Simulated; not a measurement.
System: zincblende ZnSe, space group F-43m, 2 atoms in the primitive cell.

Space group F-43m (No. 216). a = 5.668 Å, b = 5.668 Å, c = 5.668 Å, α = 90.00°, β = 90.00°, γ = 90.00°
| atom | site | symmetry | x | y | z |
| --- | --- | --- | --- | --- | --- |
| Se | 4c | -43m | 0.2500 | 0.2500 | 0.2500 |
| Zn | 4a | -43m | 0.0000 | 0.0000 | 0.0000 |

r2SCAN, all-electron LAPW, no spin polarisation, no spin-orbit coupling, 8×8×8 k mesh.

Predict the main features of the band structure. The path is Γ–X–W–K–Γ–L–U–W.

The material is gapped. The gap along this path is 1.87 eV and direct: both edges lie at Γ. Three bands meet at the valence-band top at Γ: it is triply degenerate (spin aside). The top valence band spans 2.7 eV and the lowest conduction band 4.0 eV. The direct gaps are 3.94 eV at L, 1.87 eV at Γ and 5.82 eV at U.

Spin-orbit coupling is left out, which matters for Se. LDA, GGA and most meta-GGA functionals understate gaps.

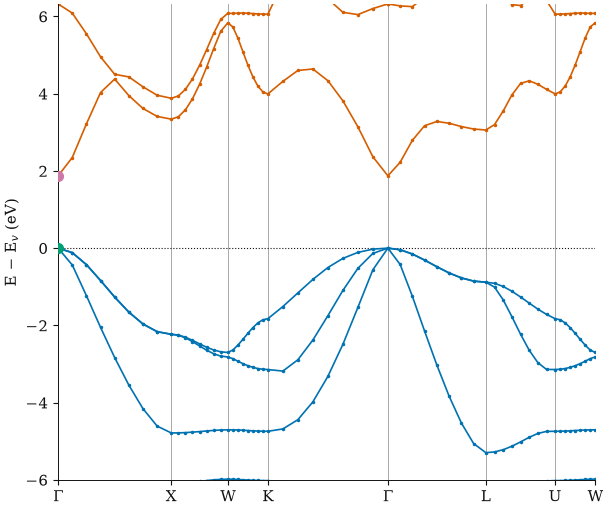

Band structure. Energies are counted from the top of the valence band. The path runs straight from each named point to the next.

The r2SCAN band structure behind this (2 atoms in its input) took 27 s on one thread of Arm Neoverse V1, with a peak memory of 0.33 GiB. The command was `dft run input.yaml --threads 1 --pin off --max-ram 3072MiB --backend cpu --events-out ev --progress --plain --runs-dir out`. The host was shared, so the time is rough. The program was a development build.
